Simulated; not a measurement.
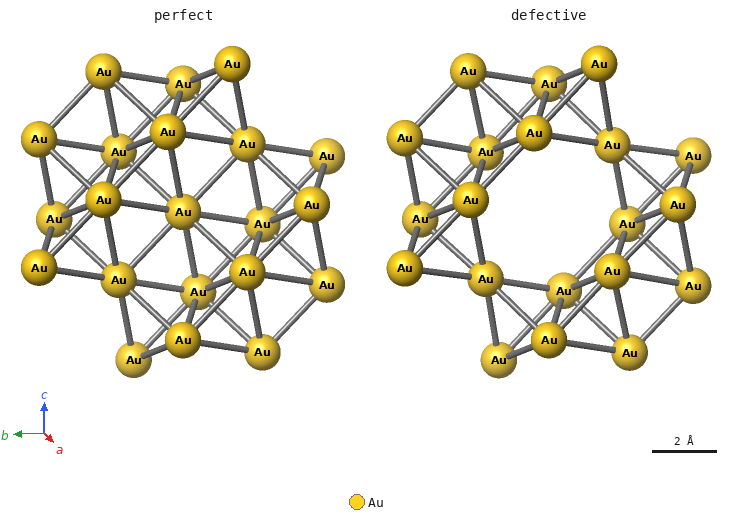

Left: perfect Au. Right: the same region with one point defect, after relaxing the atoms in a supercell of 16 sites. A ball-and-stick model of the atoms within 5.4 Å of one point, in a slice 4.2 Å thick across the line of sight, seen from a free direction.

Level of theory: DFT PBE, scalar-relativistic, plane waves, PAW. Set-up: plane-wave cutoff 420 eV; k-point mesh 5 × 5 × 5; occupations gaussian; smearing width 0.1 eV; no spin polarisation. The cell is small and the k-mesh coarse, so the numbers are rough. The axes drawn are those of the host's conventional cell.

> Which defect is it?

A gold atom is taken out (a vacancy).

The charge state of the cell is 0.

> What does the relaxation do around it?

Around the empty Au site the host had 12 Au at 2.94 Å; after relaxation the nearest atoms are 12 Au at 2.89 Å. Of the host's atoms, a gold atom moves furthest from its site, by 0.05 Å. Relaxing the atoms from the host's sites lowers the energy by 0.09 eV. At a tolerance of 0.02 Å the relaxed supercell has space group Im-3m.

Wall time of the runs, where recorded: PBE single point (16 atoms), 6.6 s; PBE relaxation (15 atoms), 40 s. They ran on 4 threads of Intel Xeon at 2.7 GHz. The times give a sense of scale, and aren't a controlled comparison. The machines were shared, so the times are rough. The program was a development build.
